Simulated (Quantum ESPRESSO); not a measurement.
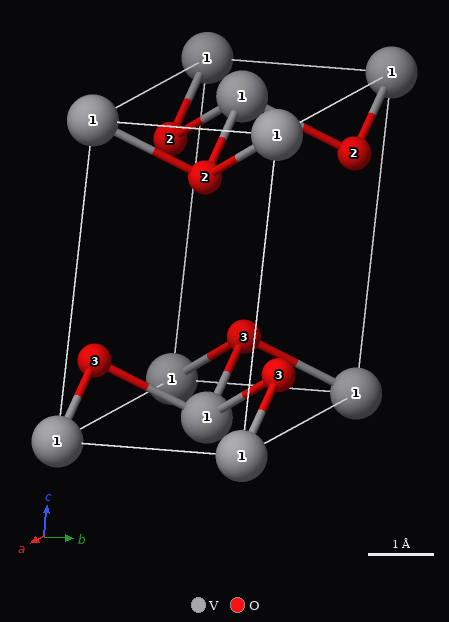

The structure as given in the input (ball-and-stick view of the cell 2 times as large as that of the calculation, set on its symmetry axes, seen slightly off an axis; atoms are numbered from 1 in the order of the input). Near neighbours in the crystal (not all of them lie inside the picture): V has 6 O at 1.89 to 2.02 Å; O has 3 V at 1.89 to 2.02 Å.

## Run report: VO2, relaxation of cell and atoms (part 1 of 2)

VO2 (C2/m, 3 atoms in the cell), computed with Kohn-Sham DFT of a periodic cell, rev-vdW-DF2, PseudoDojo 0.4.1 SR PBE standard, spin-polarised (Quantum ESPRESSO 7.5).

The structure derives from a Materials Project entry.

### The program's output
```
This program is part of the open-source Quantum ESPRESSO suite
     for quantum simulation of materials; please cite
         "P. Giannozzi et al., J. Phys.:Condens. Matter 21 395502 (2009);
         "P. Giannozzi et al., J. Phys.:Condens. Matter 29 465901 (2017);
         "P. Giannozzi et al., J. Chem. Phys. 152 154105 (2020);
          URL
     in publications or presentations arising from this work. More details at

     IMPORTANT: XC functional enforced from input :
     Exchange-correlation= VDW-DF2-B86R
                           (   1   4  26   0   2   0   0)
     Any further DFT definition will be discarded
     Please, verify this is what you really want

     Message from routine setup:
     using ibrav=0 with symmetry is DISCOURAGED, use correct ibrav instead

     G-vector sticks info
     --------------------
     sticks:   dense  smooth     PW     G-vecs:    dense   smooth      PW
     Sum         735     735    219                25957    25957    4309

     Using Slab Decomposition

     bravais-lattice index     =            0
     lattice parameter (alat)  =       5.5618  a.u.
     unit-cell volume          =     249.7490 (a.u.)^3
     number of atoms/cell      =            3
     number of atomic types    =            2
     number of electrons       =        25.00
     number of Kohn-Sham states=           22
     kinetic-energy cutoff     =      84.0000  Ry
     charge density cutoff     =     336.0000  Ry
     scf convergence threshold =      6.0E-10
     mixing beta               =       0.3000
     number of iterations used =            8  plain     mixing
     energy convergence thresh.=      1.0E-05
     force convergence thresh. =      4.0E-04
     press convergence thresh. =      3.0E-01
     Exchange-correlation= VDW-DF2-B86R
                           (   1   4  26   0   2   0   0)
     nstep                     =           40

     celldm(1)=   5.561847  celldm(2)=   0.000000  celldm(3)=   0.000000
     celldm(4)=   0.000000  celldm(5)=   0.000000  celldm(6)=   0.000000

     crystal axes: (cart. coord. in units of alat)
               a(1) = (   0.853518  -0.521064   0.000000 )
               a(2) = (   0.853518   0.521064   0.000000 )
               a(3) = (  -0.527625   0.000000   1.631974 )

     reciprocal axes: (cart. coord. in units 2 pi/alat)
               b(1) = (  0.585811 -0.959575  0.189396 )
               b(2) = (  0.585811  0.959575  0.189396 )
               b(3) = ( -0.000000  0.000000  0.612755 )

     PseudoPot. # 1 for V  read from file:
     V.upf
     Pseudo is Norm-conserving + core correction, Zval = 13.0
     Generated using ONCVPSP code by D. R. Hamann
     Using radial grid of 1536 points,  6 beta functions with:
                l(1) =   0
                l(2) =   0
                l(3) =   1
                l(4) =   1
                l(5) =   2
                l(6) =   2

     PseudoPot. # 2 for O  read from file:
     O.upf
     Pseudo is Norm-conserving + core correction, Zval =  6.0
     Generated using ONCVPSP code by D. R. Hamann
     Using radial grid of  936 points,  5 beta functions with:
                l(1) =   0
                l(2) =   0
                l(3) =   1
                l(4) =   1
                l(5) =   2

     atomic species   valence    mass     pseudopotential
     V                13.00    50.94150     V ( 1.00)
     O                 6.00    15.99900     O ( 1.00)

     Starting magnetic structure
     atomic species   magnetization
     V               0.154
     O               0.000

      4 Sym. Ops., with inversion, found

   Cartesian axes

     site n.     atom                  positions (alat units)
         1        V      tau(   1) = (   0.0000000   0.0000000   0.0000000  )
         2        O      tau(   2) = (   0.0251512   0.0000000   1.3038164  )
         3        O      tau(   3) = (   1.1542587  -0.0000000   0.3281573  )

     number of k points=    14  Fermi-Dirac smearing, width (Ry)=  0.0037
                       cart. coord. in units 2pi/alat
        k(    1) = (   0.0000000   0.0000000   0.0000000), wk =   0.0312500
        k(    2) = (   0.0000000   0.0000000  -0.3063775), wk =   0.0312500
        k(    3) = (   0.1464528   0.2398937   0.0473489), wk =   0.1250000
        k(    4) = (   0.1464528   0.2398937  -0.2590286), wk =   0.1250000
        k(    5) = (  -0.2929055  -0.4797875  -0.0946978), wk =   0.0625000
        k(    6) = (  -0.2929055  -0.4797875  -0.4010753), wk =   0.0625000
        k(    7) = (   0.2929055   0.0000000   0.0946978), wk =   0.0625000
        k(    8) = (   0.2929055   0.0000000  -0.2116797), wk =   0.0625000
        k(    9) = (  -0.1464528  -0.7196812  -0.0473489), wk =   0.1250000
        k(   10) = (  -0.1464528  -0.7196812  -0.3537264), wk =   0.1250000
        k(   11) = (   0.0000000  -0.4797875   0.0000000), wk =   0.0625000
        k(   12) = (   0.0000000  -0.4797875  -0.3063775), wk =   0.0625000
        k(   13) = (  -0.5858110   0.0000000  -0.1893956), wk =   0.0312500
        k(   14) = (  -0.5858110   0.0000000  -0.4957731), wk =   0.0312500

     Dense  grid:    25957 G-vectors     FFT dimensions: (  36,  36,  60)

     Generating pointlists ...
     new r_m :   0.2652 (alat units)  1.4749 (a.u.) for type    1
     new r_m :   0.2652 (alat units)  1.4749 (a.u.) for type    2

     Initial potential from superposition of free atoms

     starting charge      24.9990, renormalised to      25.0000

     %%%%%%%%%%%%%%%%%%%%%%%%%%%%%%%%%%%%%%%%%%%%%%%%%%%%%%%%%%%%%%%%%%%%%%%%
     %                                                                      %
     % You are using vdW-DF, which was implemented by the Thonhauser group. %
     % Please cite the following two papers that made this development      %
     % possible and the two reviews that describe the various versions:     %
     %                                                                      %
     %   T. Thonhauser et al., PRL 115, 136402 (2015).                      %
     %   T. Thonhauser et al., PRB 76, 125112 (2007).                       %
     %   K. Berland et al., Rep. Prog. Phys. 78, 066501 (2015).             %
     %   D.C. Langreth et al., J. Phys.: Condens. Matter 21, 084203 (2009). %
     %                                                                      %
     % If you are calculating stress with vdW-DF, please also cite:         %
     %                                                                      %
     %   R. Sabatini et al., J. Phys.: Condens. Matter 24, 424209 (2012).   %
     %   C.M. Frostenson et al., Electr. Struct. 4, 014001 (2022).          %
     %                                                                      %
     %%%%%%%%%%%%%%%%%%%%%%%%%%%%%%%%%%%%%%%%%%%%%%%%%%%%%%%%%%%%%%%%%%%%%%%%

     %%%%%%%%%%%%%%%%%%%%%%%%%%%%%%%%%%%%%%%%%%%%%%%%%%%%%%%%%%%%%%%%%%%%%%%%
     %                                                                      %
     %  vdW-DF NEWS:                                                        %
     %                                                                      %
     %  * vdW-DF3 is now available. DOI: 10.1021/acs.jctc.0c00471           %
     %    use with input_dft = 'vdW-DF3-opt1' or 'vdW-DF3-opt2'             %
     %                                                                      %
     %  * Unscreened and range-separated hybrid vdW-DF-cx functionals       %
     %    DOI: 10.1063/1.4986522 and 10.1088/1361-648X/ac2ad2               %
     %    use with input_dft = 'vdW-DF-cx0'    and 'vdW-DF-ahcx'            %
     %  * Unscreened and range-separated hybrid vdW-DF2-b86r functionals    %
     %    DOI: 10.1063/1.4986522 and DOI: 10.1103/PhysRevX.12.041003        %
     %    use with input_dft = 'vdW-DF2-br0' and 'vdW-DF2-ahbr'             %
     %                                                                      %
     %%%%%%%%%%%%%%%%%%%%%%%%%%%%%%%%%%%%%%%%%%%%%%%%%%%%%%%%%%%%%%%%%%%%%%%%

     Starting wfcs are   18 randomized atomic wfcs +    4 random wfcs

     Self-consistent Calculation

     iteration #  1     ecut=    84.00 Ry     beta= 0.30
     Davidson diagonalization with overlap
     ethr =  1.00E-02,  avg # of iterations =  6.2

     total energy              =    -213.71195815 Ry
     estimated scf accuracy    <       1.32528405 Ry

     total magnetization       =     1.00 Bohr mag/cell
     absolute magnetization    =     1.10 Bohr mag/cell

     iteration #  2     ecut=    84.00 Ry     beta= 0.30
     Davidson diagonalization with overlap
     ethr =  5.30E-03,  avg # of iterations =  1.7

     total energy              =    -213.89576186 Ry
     estimated scf accuracy    <       0.73110861 Ry

     total magnetization       =     1.00 Bohr mag/cell
     absolute magnetization    =     1.74 Bohr mag/cell

     iteration #  3     ecut=    84.00 Ry     beta= 0.30
     Davidson diagonalization with overlap
     ethr =  2.92E-03,  avg # of iterations =  1.1

     total energy              =    -214.02107591 Ry
     estimated scf accuracy    <       0.09454218 Ry

     total magnetization       =     1.00 Bohr mag/cell
     absolute magnetization    =     1.23 Bohr mag/cell

     iteration #  4     ecut=    84.00 Ry     beta= 0.30
     Davidson diagonalization with overlap
     ethr =  3.78E-04,  avg # of iterations =  1.0

     total energy              =    -214.03422489 Ry
     estimated scf accuracy    <       0.00933851 Ry

     total magnetization       =     1.00 Bohr mag/cell
     absolute magnetization    =     1.31 Bohr mag/cell

     iteration #  5     ecut=    84.00 Ry     beta= 0.30
     Davidson diagonalization with overlap
     ethr =  3.74E-05,  avg # of iterations =  1.4

     total energy              =    -214.03543949 Ry
     estimated scf accuracy    <       0.00106901 Ry

     total magnetization       =     1.00 Bohr mag/cell
     absolute magnetization    =     1.26 Bohr mag/cell

     iteration #  6     ecut=    84.00 Ry     beta= 0.30
     Davidson diagonalization with overlap
     ethr =  4.28E-06,  avg # of iterations =  2.4

     total energy              =    -214.03563445 Ry
     estimated scf accuracy    <       0.00027145 Ry

     total magnetization       =     1.00 Bohr mag/cell
     absolute magnetization    =     1.24 Bohr mag/cell

     iteration #  7     ecut=    84.00 Ry     beta= 0.30
     Davidson diagonalization with overlap
     ethr =  1.09E-06,  avg # of iterations =  1.5

     total energy              =    -214.03570356 Ry
     estimated scf accuracy    <       0.00009160 Ry

     total magnetization       =     1.00 Bohr mag/cell
     absolute magnetization    =     1.23 Bohr mag/cell

     iteration #  8     ecut=    84.00 Ry     beta= 0.30
     Davidson diagonalization with overlap
     ethr =  3.66E-07,  avg # of iterations =  2.0

     total energy              =    -214.03573862 Ry
     estimated scf accuracy    <       0.00007152 Ry

     total magnetization       =     1.00 Bohr mag/cell
     absolute magnetization    =     1.21 Bohr mag/cell

     iteration #  9     ecut=    84.00 Ry     beta= 0.30
     Davidson diagonalization with overlap
     ethr =  2.86E-07,  avg # of iterations =  1.0

     total energy              =    -214.03574524 Ry
     estimated scf accuracy    <       0.00000518 Ry

     total magnetization       =     1.00 Bohr mag/cell
     absolute magnetization    =     1.21 Bohr mag/cell

     iteration # 10     ecut=    84.00 Ry     beta= 0.30
     Davidson diagonalization with overlap
     ethr =  2.07E-08,  avg # of iterations =  2.0

     total energy              =    -214.03574673 Ry
     estimated scf accuracy    <       0.00000272 Ry

     total magnetization       =     1.00 Bohr mag/cell
     absolute magnetization    =     1.21 Bohr mag/cell

[... 176 further cycles ...]
     iteration #  7     ecut=    84.00 Ry     beta= 0.30
     Davidson diagonalization with overlap
     ethr =  3.18E-07,  avg # of iterations =  2.2

     total energy              =    -214.04642558 Ry
     estimated scf accuracy    <       0.00003519 Ry

     total magnetization       =     1.00 Bohr mag/cell
     absolute magnetization    =     1.10 Bohr mag/cell

     iteration #  8     ecut=    84.00 Ry     beta= 0.30
     Davidson diagonalization with overlap
     ethr =  1.41E-07,  avg # of iterations =  1.7

     total energy              =    -214.04643495 Ry
     estimated scf accuracy    <       0.00003178 Ry

     total magnetization       =     1.00 Bohr mag/cell
     absolute magnetization    =     1.10 Bohr mag/cell

     iteration #  9     ecut=    84.00 Ry     beta= 0.30
     Davidson diagonalization with overlap
     ethr =  1.27E-07,  avg # of iterations =  1.0

     total energy              =    -214.04643942 Ry
     estimated scf accuracy    <       0.00000068 Ry

     total magnetization       =     1.00 Bohr mag/cell
     absolute magnetization    =     1.10 Bohr mag/cell

     iteration # 10     ecut=    84.00 Ry     beta= 0.30
     Davidson diagonalization with overlap
     ethr =  2.70E-09,  avg # of iterations =  2.0

     total energy              =    -214.04643976 Ry
     estimated scf accuracy    <       0.00000014 Ry

     total magnetization       =     1.00 Bohr mag/cell
     absolute magnetization    =     1.10 Bohr mag/cell

     iteration # 11     ecut=    84.00 Ry     beta= 0.30
     Davidson diagonalization with overlap
     ethr =  5.49E-10,  avg # of iterations =  1.5

     total energy              =    -214.04643974 Ry
     estimated scf accuracy    <       0.00000013 Ry

     total magnetization       =     1.00 Bohr mag/cell
     absolute magnetization    =     1.10 Bohr mag/cell

     iteration # 12     ecut=    84.00 Ry     beta= 0.30
     Davidson diagonalization with overlap
     ethr =  5.19E-10,  avg # of iterations =  1.4

     total energy              =    -214.04643978 Ry
     estimated scf accuracy    <       0.00000003 Ry

     total magnetization       =     1.00 Bohr mag/cell
     absolute magnetization    =     1.10 Bohr mag/cell

     iteration # 13     ecut=    84.00 Ry     beta= 0.30
     Davidson diagonalization with overlap
     ethr =  1.20E-10,  avg # of iterations =  1.0

     total energy              =    -214.04643978 Ry
     estimated scf accuracy    <          2.3E-10 Ry

     total magnetization       =     1.00 Bohr mag/cell
     absolute magnetization    =     1.10 Bohr mag/cell

     iteration # 14     ecut=    84.00 Ry     beta= 0.30
     Davidson diagonalization with overlap
     ethr =  9.32E-13,  avg # of iterations =  2.0

     total energy              =    -214.04643978 Ry
     estimated scf accuracy    <          6.2E-11 Ry

     total magnetization       =     1.00 Bohr mag/cell
     absolute magnetization    =     1.10 Bohr mag/cell

     iteration # 15     ecut=    84.00 Ry     beta= 0.30
     Davidson diagonalization with overlap
     ethr =  2.50E-13,  avg # of iterations =  2.0

     total energy              =    -214.04643978 Ry
     estimated scf accuracy    <          7.3E-12 Ry

     total magnetization       =     1.00 Bohr mag/cell
     absolute magnetization    =     1.10 Bohr mag/cell
```

Cost: the rev-vdW-DF2 cell relaxation behind this (3 atoms in its input) needed 24 min (wall time) on one thread of AMD EPYC 7571. Launch command: `OMP_NUM_THREADS=1 pw.x -in pw.in > pw.out`. The host was shared with other jobs.
